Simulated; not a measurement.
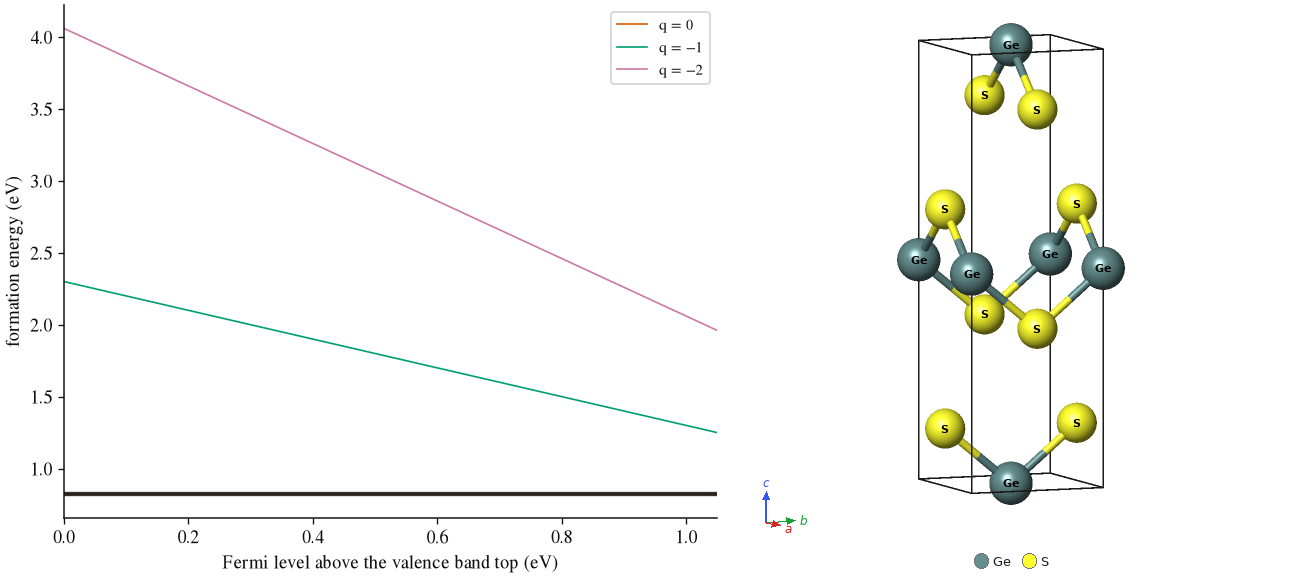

**Figure.** Formation energy of each charge state against the Fermi level for substitution (removed S, added Ge) in GeS₂. The thick line follows the lowest charge state; the axis spans the host's computed gap. The cell is drawn beside the plot.

Of the charges run, 0 is the lowest at every Fermi level in the gap, so no transition level between them lies inside it. Of the charges run, the lowest is 0 at the valence band top, 0 at mid-gap and 0 at the conduction band bottom, 1.05 eV higher. With the Fermi level at mid-gap the formation energy is 0.8 eV against the elements' standard states.

Calculation: charge states of a point defect in a periodic supercell, each relaxed, energies over the elements' standard states with the Fermi level at the host's valence band top, point-charge and potential alignment terms added, no band filling term, levels over that top; plane waves with PAW datasets; energies extrapolated to zero smearing. Level: PBE with D3(BJ), allowed.

- host atoms in supercell: 48
- wave cutoff: 420 eV
- k mesh: 2×2×2
- occupations: Gaussian
- smearing width: 0.01 eV
- k shift: (0.5, 0.5, 0.5) (mesh steps)
- start displacement: 0 Å
- defect kind: substitution
- removed element: S
- added element: Ge
- defect place: (0, 0.5, 0.8687) (fraction of the host cell vector)
- host gap: 1.05 eV
- static dielectric xx yy zz: (11.26, 11.26, 6.06)

Cell as given: a = 3.486 Å, b = 3.486 Å, c = 10.843 Å, α = 90.00°, β = 90.00°, γ = 90.00°; 6 atoms.

Note: a crossing between the sampled k points may be missed; bands overlap; charged cell in a neutralising background; coarse k mesh; potential alignment in doubt; small supercell; starting moments lost; symmetry that the supercell leaves at the site kept.

Wall-clock times with 48 atoms in the input: PBE+D3(BJ) single point, 16 s; PBE+D3(BJ) relaxation (3 runs), 4.9 to 22 min each. They ran on 4 threads of Arm Neoverse N1. Launch command: `dft run input.yaml --threads 4 --pin off --max-ram 6144MiB --backend cpu --events-out ev --progress --plain --runs-dir out`. The times give a sense of scale, and aren't a controlled comparison. The machines were shared, so the times are rough. The program was a development build.
